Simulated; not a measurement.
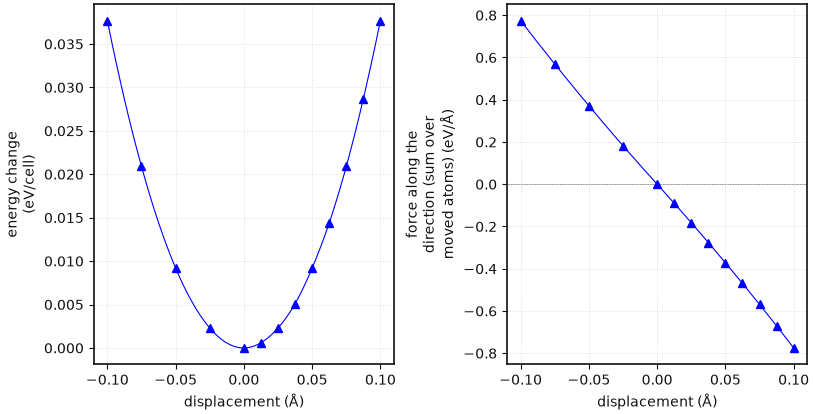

The figure shows the energy change and force along the direction (sum over moved atoms) against displacement for Bi₂Se₃, space group R-3m (No. 166).

Cell as given: a = 9.840 Å, b = 9.840 Å, c = 9.840 Å, α = 24.30°, β = 24.30°, γ = 24.30°; 5 atoms.

Method: all atoms of one element of a crystal moved along a line, all else fixed, by plane-wave density functional theory with PAW datasets, free energies less that of the undisturbed cell; scalar-relativistic. Level: LDA, no spin polarisation.

```json
{"setting": "wave cutoff", "value": "350 eV"}
{"setting": "k mesh", "value": "6×6×6"}
{"setting": "occupations", "value": "Gaussian"}
{"setting": "smearing width", "value": "0.03 eV"}
{"setting": "k shift", "value": "(0, 0, 0) (mesh steps)"}
{"setting": "start", "value": "as given"}
{"setting": "moved element", "value": "Se"}
{"setting": "direction", "value": "(-0.6737, -0.389, 0.6283) (Cartesian unit vector)"}
```

The points at displacement −0.075, −0.025, 0.05 and 0.1 follow from computed ones by symmetry.

Tabulate the plotted points.

```
displacement (Å)  energy change (eV/cell)  force along the direction (sum over moved atoms) (eV/Å)
         -0.1000                   0.0377                                                     0.78
         -0.0750                   0.0209                                                     0.57
         -0.0500                   0.0092                                                     0.37
         -0.0250                   0.0023                                                     0.18
          0.0000                   0.0000                                                     0.00
          0.0125                   0.0006                                                    -0.09
          0.0250                   0.0023                                                    -0.18
          0.0375                   0.0051                                                    -0.28
          0.0500                   0.0092                                                    -0.37
          0.0625                   0.0144                                                    -0.47
          0.0750                   0.0209                                                    -0.57
          0.0875                   0.0287                                                    -0.67
          0.1000                   0.0377                                                    -0.78
```

Keep in mind: coarse k mesh; cutoff under the advised one; reference crystal is not relaxed.

Cost: 9 of the runs behind this (LDA single point; inputs of 5 atoms) took 8.4 to 33 s of wall time each (median 28 s), on one thread of Arm Neoverse V2. Launch command: `dft run input.yaml --threads 1 --pin off --max-ram 2560MiB --backend cpu --events-out ev --progress --plain --runs-dir out`. The hosts were shared, and the program was a development build.
